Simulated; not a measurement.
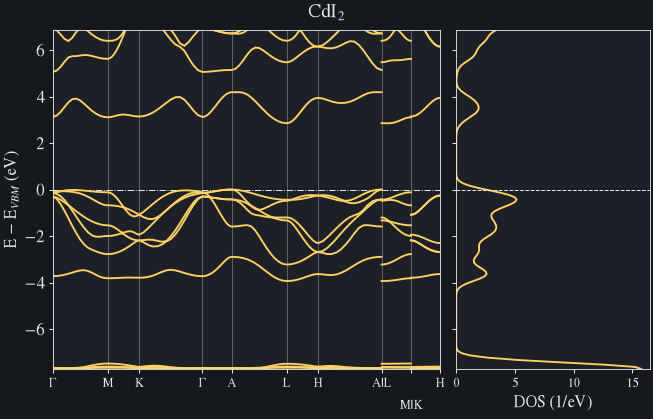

Band structure and density of states. Energies are counted from the top of the valence band. The DOS curve is built from the levels of the k mesh with Gaussians 0.55 eV wide, which also blur the band edges; ripples of that width can come from the mesh.

Which Bravais lattice do the labels of the path belong to?

A hexagonal (primitive) lattice: the path Γ–M–K–Γ–A–L–H–A|L–M|K–H runs through the special points of its Brillouin zone.

Calculation on CdI2-type CdI₂, space group P-3m1 (No. 164), 3 atoms in the cell; a = 4.244 Å, c = 6.859 Å (hexagonal axes).

r2SCAN, built-in PAW, no spin polarisation, no spin-orbit coupling, 7×7×4 k mesh, 500 eV cutoff, Fermi-Dirac smearing of 0.05 eV.

Is there a gap? Give its size, its kind and where the band edges lie.

The material is gapped. The gap along this path is 2.85 eV and indirect, from the valence-band top at A to the conduction-band bottom between L and M; the smallest direct gap is 3.17 eV, between L and M. At L the lowest conduction band lies only 0.01 eV higher.

What are the direct gaps at M, H and L?

The direct gaps are 3.23 eV at M, 4.20 eV at H and 3.29 eV at L.

Spin-orbit coupling is left out, which matters for I. The PAW data sets were made with another functional. LDA, GGA and most meta-GGA functionals understate gaps.

The r2SCAN band structure behind this (3 atoms in its input) took 30 s of wall time on 2 threads of Intel Xeon at 2.7 GHz, with a peak memory of 0.72 GiB. Launch command: `dft run input.yaml --threads 2 --pin off --max-ram 5632MiB --backend cpu --events-out ev --progress --plain --runs-dir out`. The host was shared, so the time is rough. The program was a development build.
